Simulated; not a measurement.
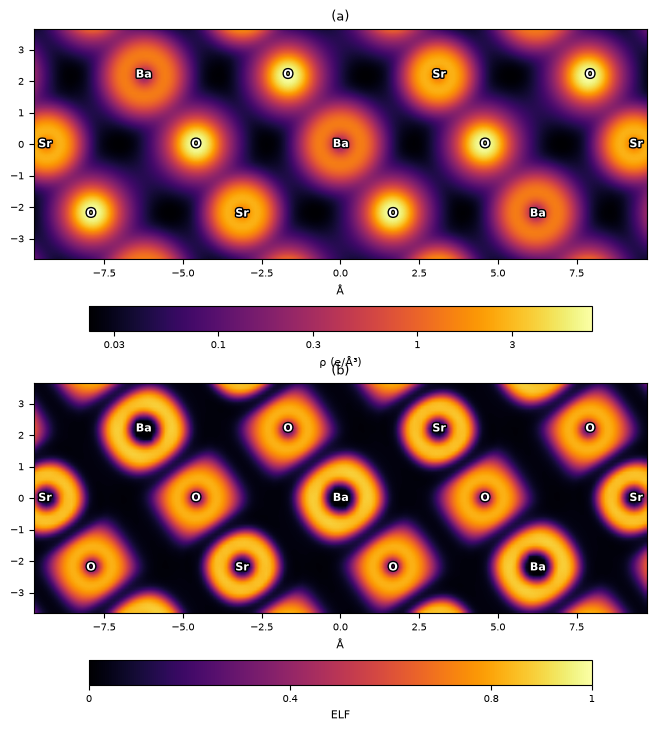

Figure. BaSrO₂. (a) valence pseudo-density; (b) electron localisation function on the (110) plane of the conventional cell.

Space group R-3m; a structure from a database of computed crystals, not necessarily the ambient phase; computed pressure about −4 GPa in this cell.

The calculation used an electronic-structure code, DFT PBEsol, scalar-relativistic, plane waves, PAW.

Interpret the plot.

Answer.
- Atoms in the plane: Ba, Sr and O.
- Sr–O (2.65 Å): the density is about 0.2 e/Å³ at the midpoint; the ELF is about 0.10 at the midpoint (a largely ionic contact).
- Ba–O (2.77 Å): ρ is about 0.23 e/Å³ halfway; the ELF is about 0.15 at the midpoint: a largely ionic contact.
- Between the atoms the lowest density in this plane is 0.02 e/Å³.
- The features right at Ba and Sr lie inside the PAW spheres, where the map follows smoothed inner orbitals and isn't to be read closely.

Does the calculation give a band gap?

Answer. It is gapped, with a Kohn–Sham gap of 2.6 eV on the k-point mesh, an upper bound to the gap of this method.

The PBEsol single point behind this (4 atoms in its input) needed 21 s of wall time on one thread of Arm Neoverse N1. Command: `dft run input.yaml --threads 1 --pin off --max-ram 1536MiB --backend cpu --events-out ev --progress --plain --runs-dir out`. The host was shared, so the time is rough. The program was a development build.
